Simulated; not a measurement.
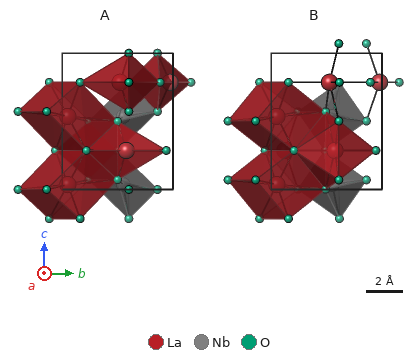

Two geometries of a crystal of La$_{3}$NbO$_{7}$ (set up in Cmcm), drawn at one scale. One is the start of a relaxation, the other its converged end. Style: polyhedral. Shown: the cell of the calculation (origin shifted), along the a axis.

Theory: DFT, r2SCAN, plane-wave PAW, default files, scalar-relativistic. Set-up: plane-wave cutoff 500 eV; k-point mesh 4 × 4 × 3; occupations fermi dirac; smearing width 0.01 eV; no spin polarisation; atoms relaxed in a fixed cell; force threshold 0.02 eV/Å; at most 60 steps.

Question: Which geometry has the lower energy?

Answer: Structure B is the relaxed one. Over 5 accepted moves (6 points after the start) the energy falls by 12.356 eV per cell of the calculation. The largest force component goes from 6.7 to 0.0046 eV/Å. 1 step only repeated the SCF at the same geometry. The largest moves, 0.55 Å, are those of O atoms. By element the largest moves are O 0.55 Å, La 0.03 Å. Nb stays in place. The cell doesn't change. Some distances before and after: La–O 1.982 → 2.483 Å, La–O 2.905 → 2.518 Å, La–O 2.492 → 2.432 Å, La–O 2.293 → 2.353 Å. Among the angles between lasting bonds that change: La–O–Nb 123.5° → 103.8°, O–Nb–O 105.7° → 92.7°, O–Nb–O 74.3° → 87.3°. The space group stays Cmcm (No. 63).

Timing: the run behind this (22 atoms in its input) took 1.8 min of wall time on 4 threads of Arm Neoverse V2, with a peak memory of 2.4 GiB. Command: `dft run input.yaml --threads 4 --pin off --max-ram 8192MiB --backend cpu --events-out ev --progress --plain --runs-dir out`. The host was shared, and the program was a development build.
